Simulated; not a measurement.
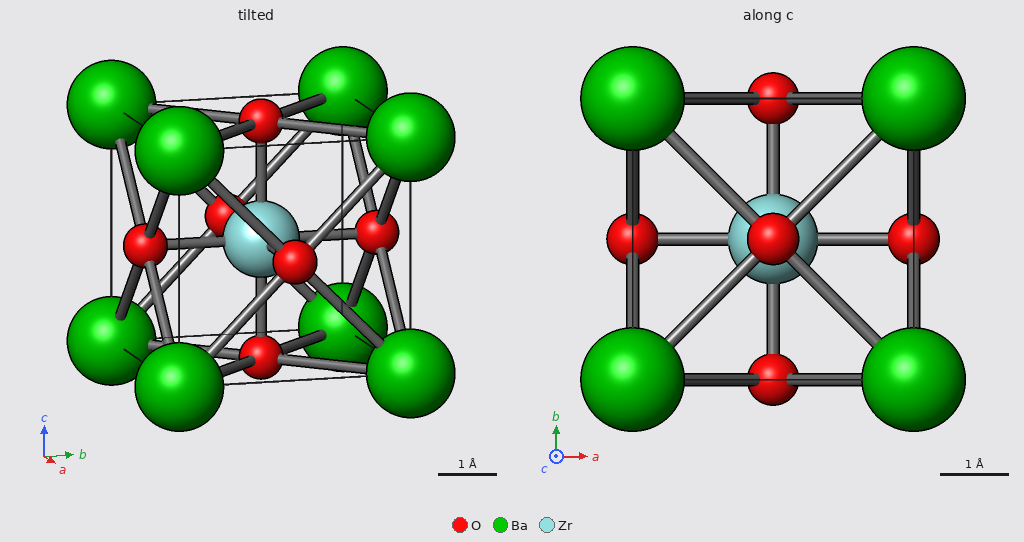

Crystal structure, ball-and-stick style, seen slightly off an axis and along the c axis. The conventional unit cell is outlined; an atom on or near a face, edge or corner is repeated at each equivalent position. Cell: a = 4.18 Å, b = 4.18 Å, c = 4.18 Å, α = 90.00°, β = 90.00°, γ = 90.00°.

What is drawn is a structure as deposited in the Crystallography Open Database, scaled to 98.9 % of the listed volume; it hasn't been relaxed. A calculation with the program used it as input.

Question: In words:

Answer: The material is BaZrO3. The symmetry is that of Pm-3m (No. 221), on a primitive cubic lattice. It belongs to the family called cubic perovskite. Cell content 1 Ba, 1 Zr, 3 O; Z = 1. O is coordinated by four Ba and two Zr in a distorted octahedral arrangement (about 3.0 Å to Ba, 2.1 Å to Zr). The Ba atoms are each bonded to twelve O in a cuboctahedral arrangement at about 3.0 Å. Each Zr has six O in an octahedral arrangement at about 2.1 Å. The bonds build a three-dimensional framework.

Theory: DFT, PAW plane waves, r2SCAN, spin-orbit. Numerical settings: an energy cutoff of 500 eV, k-point mesh 6×6×6, Gaussian smearing of 0.15 eV, no moments seeded, so the run stays non-magnetic, spinor wavefunctions.

Question: What is the electronic character?

Answer: An insulator at this level, with a gap of 3.76 eV on the k-mesh.

Question: What net charge does each kind of atom have (Bader)?

Answer: Ba +1.57 e; Zr +2.64 e; O -1.41 e.

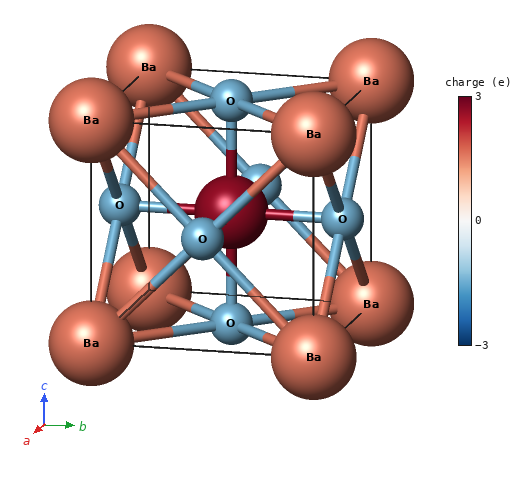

The atoms coloured by those charges. The run's cell of 5 atoms is drawn.

Question: Is this the optimised geometry for these settings?

Answer: No. All forces vanish to within 0.01 eV/Å. The pressure is 3.6 GPa, so the cell would expand.

The run behind this (5 atoms in its input) took 50 s of wall time on 2 threads (processor not recorded). The program was a development build.
